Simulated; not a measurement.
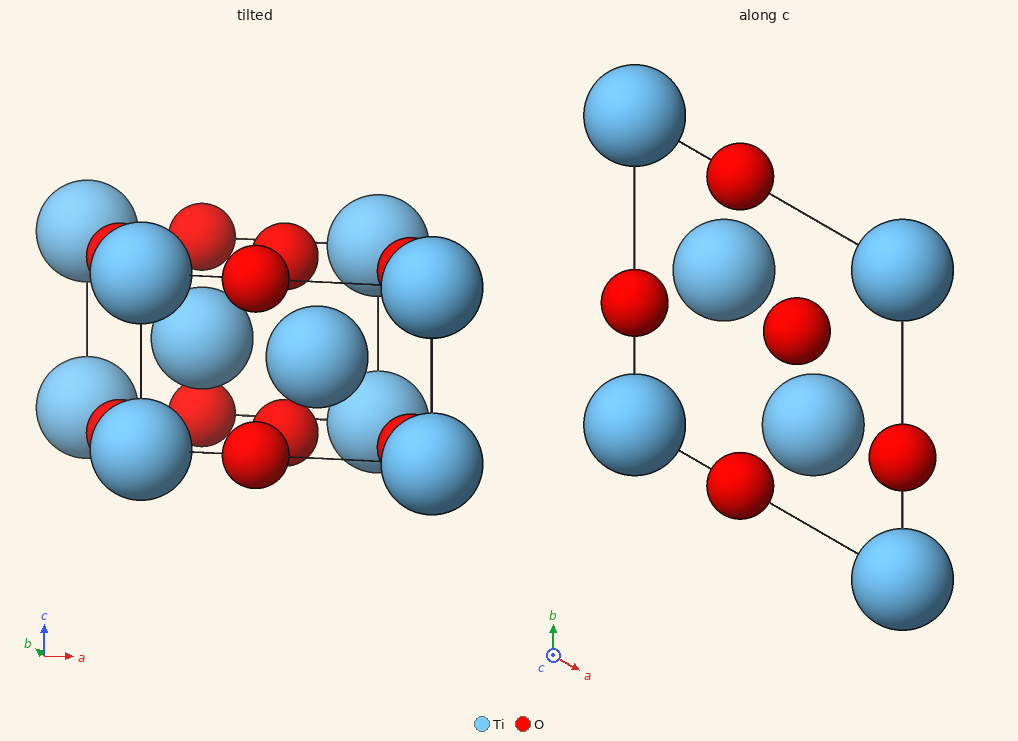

The crystal in a spheres-only representation, seen slightly off an axis and along the c axis. Atoms at the boundary of the conventional unit cell (the box) are drawn once for each face, edge or corner they touch.

TiO, space group P-62m (No. 189), a = 4.98 Å, b = 4.98 Å, c = 2.87 Å, α = 90.00°, β = 90.00°, γ = 120.00°.

Theory: DFT r2SCAN, scalar-relativistic, plane waves, PAW. Numerical settings: a 500 eV plane-wave basis, k-points on a 12×12×16 grid, Gaussian smearing of 0.15 eV, no spin polarisation.

Metal or not?

No gap: in this calculation bands cross the Fermi level.

Would the cell expand or shrink if it could?

The computed pressure is 0.0 GPa, close to zero.

Starting structure: a structure listed in the Materials Project. Earlier steps of the study, as a rule a relaxation of our own, may have changed the cell and positions, so they can lie some per cent off the listed ones. A calculation with the program used it as input.

A run of the r2SCAN single point behind this (6 atoms in its input) took 3 min on one thread of Intel Xeon at 2.5 GHz (Skylake/Cascade Lake), with a peak memory of 0.75 GiB. The host was shared with other jobs. The program was a development build.
